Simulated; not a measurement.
Input of the run:

```
crystal:
  lattice:
    - [3.3015289951, 0.0, 0.0]
    - [0.0, 3.3015289951, 0.0]
    - [0.0, 0.0, 26.0036006222]
  atoms:
    - { symbol: Zr, position: [0.0, 0.0, 0.3268778091] }
    - { symbol: C, position: [0.5, 0.5, 0.3268778091] }
    - { symbol: Zr, position: [0.5, 0.5, 0.4166551279] }
    - { symbol: C, position: [0.0, 0.0, 0.4166551279] }
    - { symbol: Zr, position: [0.0, 0.0, 0.5052660576] }
    - { symbol: C, position: [0.5, 0.5, 0.50646286] }
    - { symbol: Zr, position: [0.5, 0.5, 0.5924822095] }
    - { symbol: C, position: [0.0, 0.0, 0.5953386458] }
    - { symbol: H, position: [0.0, 0.0, 0.6368713556] }
basis:
  ecutwfc: 420
kpoints:
  mp_grid: { grid: [9, 9, 1] }
hamiltonian:
  xc: pbesol
scf:
  occupations: { method: gaussian, width: 0.1 }
output:
  forces: true
  eigenvalues: true
relax:
  adjacent_minimum: "off"
  f_tol: 0.03
  max_steps: 70
  constraints: [{ sites: [0, 1, 2, 3] }]
efield:
  axis: 3
  dipole_correction: true
```

What does the potential across the slab give for the work function?

The work function is 1.79 eV at the right face and 3.76 eV at the left. The vacuum level is 1.97 eV higher at the left than at the right, so the slab carries a dipole along its normal; the ramp in the vacuum, at or near the edge of the plot, is the dipole correction that keeps each side flat. The outermost atoms are 8.2 Å apart, which leaves 17.8 Å of vacuum in a cell 26.0 Å high.

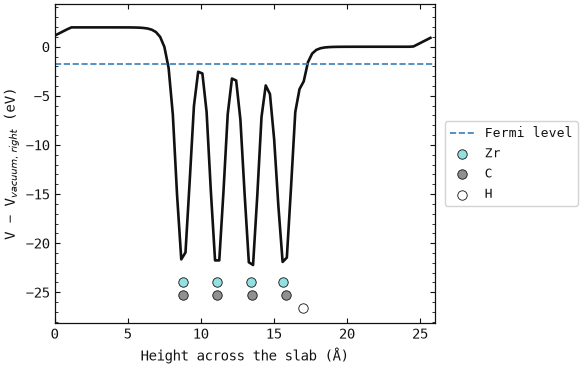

Plane-averaged electrostatic potential energy of an electron across the slab; circles at the bottom mark the heights of the atoms (positions after relaxation).

Source: calculation with the program.

Cost: the PBEsol relaxation behind this (9 atoms in its input) took 97 s of wall time on one thread (processor not recorded). The program was a development build.
